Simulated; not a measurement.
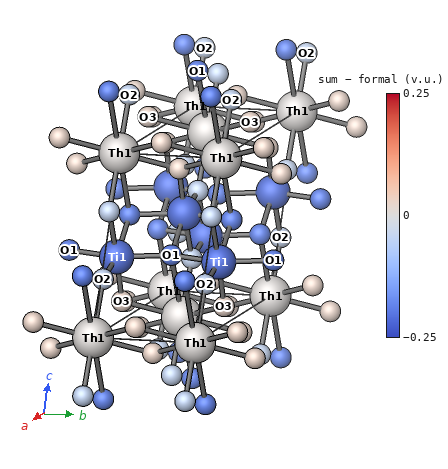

Atoms of ThTi2O6 in space group C2/m coloured by their computed bond-valence sum less the size of their formal valence (view slightly off an axis).

Bond valence s = exp((R0 − d)/b), R0 fitted to published crystal structures with b = 0.37 Å; R0 in Å: Th4+–O 2.154; Ti4+–O 1.801.

Source of the atomic positions: the geometry relaxed at fixed volume with DFT PBE, scalar-relativistic, plane waves, PAW.

```
Th Ti O
1.0
     9.94678    0.00000    0.00000
     0.00000    3.84100    0.00000
    -3.46468    0.00000    6.18201
Th Ti O
2 4 12
Direct
  0.00000 0.00000 0.00000
  0.50000 0.50000 0.00000
  0.82335 0.00000 0.39262
  0.17665 0.00000 0.60738
  0.32335 0.50000 0.39262
  0.67665 0.50000 0.60738
  0.77858 0.50000 0.40471
  0.22142 0.50000 0.59529
  0.97495 0.00000 0.31044
  0.02505 0.00000 0.68956
  0.65446 0.00000 0.10958
  0.34554 0.00000 0.89042
  0.27858 0.00000 0.40471
  0.72142 0.00000 0.59529
  0.47495 0.50000 0.31044
  0.52505 0.50000 0.68956
  0.15446 0.50000 0.10958
  0.84554 0.50000 0.89042
```

Site labels: Th1 at 0.000, 0.000, 0.000; Ti1 at 0.823, 0.000, 0.393; O1 at 0.779, 0.500, 0.405; O2 at 0.975, 0.000, 0.310; O3 at 0.654, 0.000, 0.110.

> Give the sums of all sites.

```json
{"site": "Th1", "x, y, z": "0.000, 0.000, 0.000", "formal valence": "+4", "bond-valence sum": "4.00", "difference": "0.00"}
{"site": "Ti1", "x, y, z": "0.823, 0.000, 0.393", "formal valence": "+4", "bond-valence sum": "3.79", "difference": "-0.21"}
{"site": "O1", "x, y, z": "0.779, 0.500, 0.405", "formal valence": "−2", "bond-valence sum": "1.81", "difference": "-0.19"}
{"site": "O2", "x, y, z": "0.975, 0.000, 0.310", "formal valence": "−2", "bond-valence sum": "1.96", "difference": "-0.04"}
{"site": "O3", "x, y, z": "0.654, 0.000, 0.110", "formal valence": "−2", "bond-valence sum": "2.03", "difference": "0.03"}
```

> Is the structure strained by this measure?

The global instability index (root mean square of the differences over all atoms) is 0.13 v.u.: moderate strain, common in real structures. Cells relaxed with PBE tend to have slightly long bonds, which would lower such sums; a cell held at other lengths needn't follow.

Run time: the PBE fixed-volume relaxation behind this (9 atoms in its input) took 6.4 s (wall time) on 8 threads (processor not recorded). Command: `dft run input.yaml --threads 8 --pin off --max-ram 12288MiB --backend cpu --events-out ev --progress --plain --runs-dir out`. The program was a development build.
